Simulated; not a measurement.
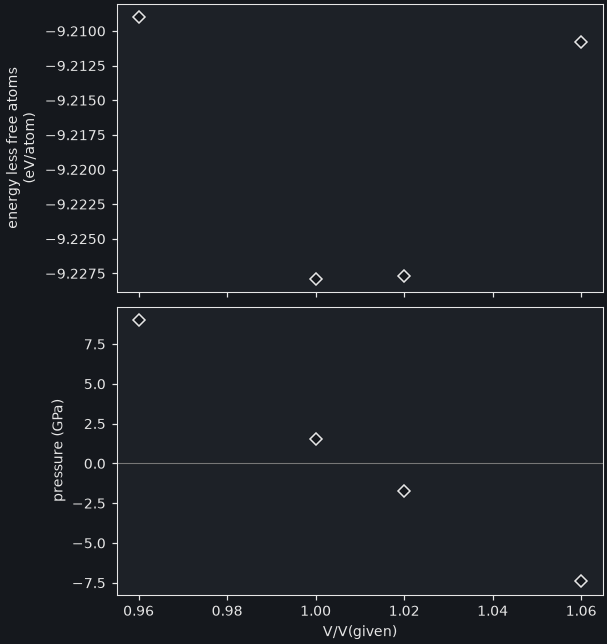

The picture above shows the energy less free atoms and pressure against V/V(given) for C, space group R-3m (No. 166).

Cell as given: a = 11.240 Å, b = 11.240 Å, c = 11.240 Å, α = 12.56°, β = 12.56°, γ = 12.56°; 4 atoms.

Computed with an electronic-structure code: periodic Kohn-Sham DFT of a crystal at fixed atoms, scaled to the stated factor times the given cell; pressure positive in compression, energy less spherical unpolarised free atoms. Level: PBE.

- method: all-electron LAPW
- relativity: scalar
- k mesh: 15×15×15
- occupations: Fermi–Dirac
- smearing width: 0.08 eV
- basis error target: 1 (meV/atom)
- nucleus: Gaussian

V(given) is 14.61 Å³/atom.

The point at V/V(given) 0.99 is left out of the plot. What does the calculation give there?

| V/V(given) | energy less free atoms (eV/atom) | pressure (GPa) |
| --- | --- | --- |
| 0.99 | −9.2257 | 3.3 |

Caveats: the atomic fractions, and in a volume scan the shape, are frozen while scaling, which makes layered, chain and framework solids too stiff.

Cost: 5 timed runs behind this (inputs of 4 atoms) needed 2.2 to 2.6 min of wall time each (median 2.3 min), on one thread of Intel Xeon 6975P-C (Granite Rapids) or Intel Xeon Platinum 8488C (Sapphire Rapids). The hosts were shared with other jobs. The program was a development build.
